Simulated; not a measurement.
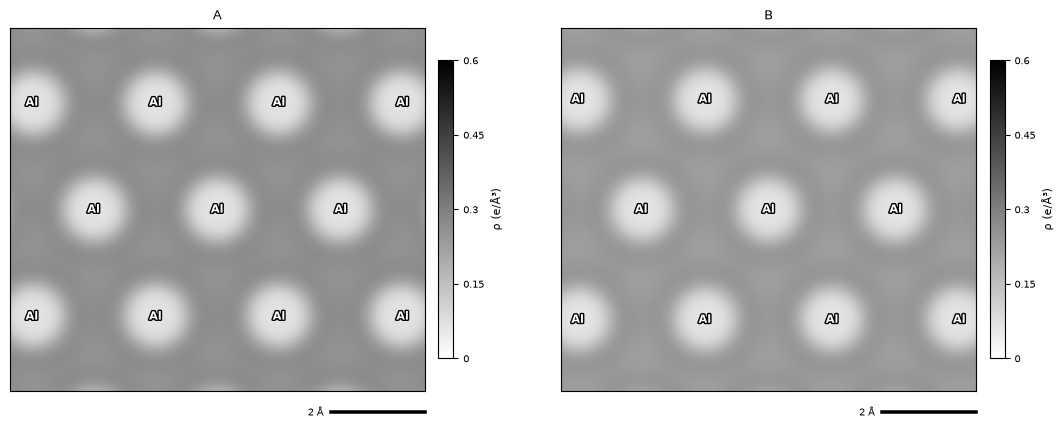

Al. The valence charge density (pseudo) of two cells that differ in size, on the (100) plane of each (indices in the axes of the calculation cell), at one length scale and on one colour scale; one has 12.9 and the other 14.1 Å³ an atom.

Method: DFT PBEsol, scalar-relativistic, plane waves, PAW.

Core electrons are frozen (PAW), and the valence fields are smoothed inside the atomic spheres.

The larger cell:

```
Al
1.0
     0.00000    1.91881    1.91881
     1.91881    0.00000    1.91881
     1.91881    1.91881    0.00000
Al
1
Direct
  0.00000 0.00000 0.00000
```

The smaller cell: a = 2.635 Å, b = 2.635 Å, c = 2.635 Å, α = 60.00°, β = 60.00°, γ = 60.00°.

Question: Which panel shows the smaller cell, and what does the compression change?

Answer: Panel A is the smaller cell, by 8 % in volume. From the larger cell to the smaller, the shortest Al–Al contact goes from 2.71 to 2.64 Å, and the density at its midpoint from 0.24 to 0.27 e/Å³; the pressure goes from 15 to 30 GPa.

Two timed runs behind this needed 4 s of wall time each, on one thread of AMD EPYC 7R43 (Zen 3). Launch command: `dft run input.yaml --threads 1 --pin off --max-ram 2560MiB --backend cpu --events-out ev --progress --plain --runs-dir out`. The hosts were shared with other jobs. The program was a development build.
